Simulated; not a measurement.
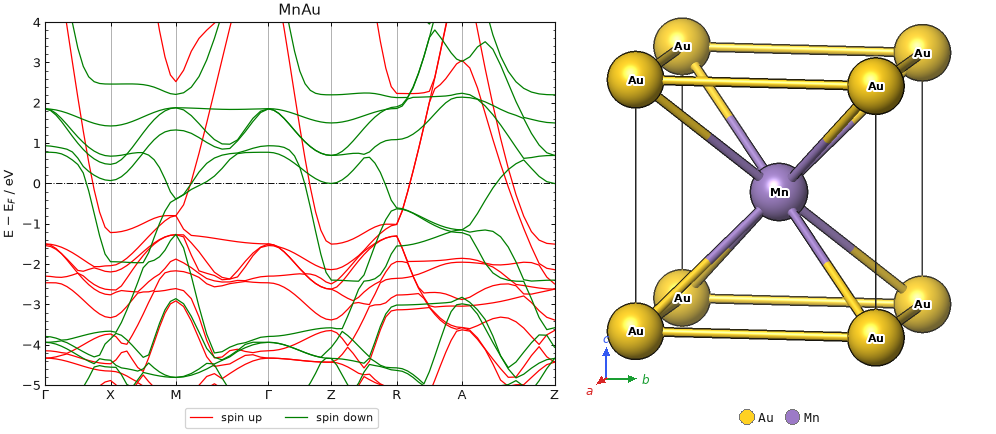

Band structure, beside the structure. Energies are counted from the Fermi level. The path runs straight from each named point to the next.

System: MnAu, space group P4/mmm (No. 123), 2 atoms in the cell; a = 3.189 Å, c = 3.310 Å (tetragonal axes).

Method: PBEsol, PAW data sets made for the crystal, collinear spin, ferromagnetic start, no spin-orbit coupling, 8×8×8 k mesh, Fermi-Dirac smearing of 0.05 eV.

**Is there a gap at the Fermi level?**

A metal: 2 spin-up and 2 spin-down bands cross the Fermi level along this path.

**On which lines of the path do bands cross the Fermi level?**

Bands cross the Fermi level on every line of the path.

**Which levels at Γ lie nearest to the Fermi level?**

At Γ the nearest levels lie 1.50 eV below and 0.77 eV above the Fermi level.

The run ends ferromagnetic, with 4.11 μB a cell. Spin-orbit coupling is left out, which matters for Au. The magnetic state is the one that this start led to; another may lie lower. The cell is at −8 GPa in this functional. The cell comes from a database of computed structures, and whether it is the stable form of this composition wasn't checked. Bands are joined in order of energy, so crossings between the computed points show as kinks or gaps.

Run time: the PBEsol band structure behind this (2 atoms in its input) took 22 s on 2 threads of Arm Neoverse V2, with a peak memory of 0.87 GiB. The command was `dft run input.yaml --threads 2 --pin off --max-ram 6144MiB --backend cpu --events-out ev --progress --plain --runs-dir out`. The host was shared, so the time is rough. The program was a development build.
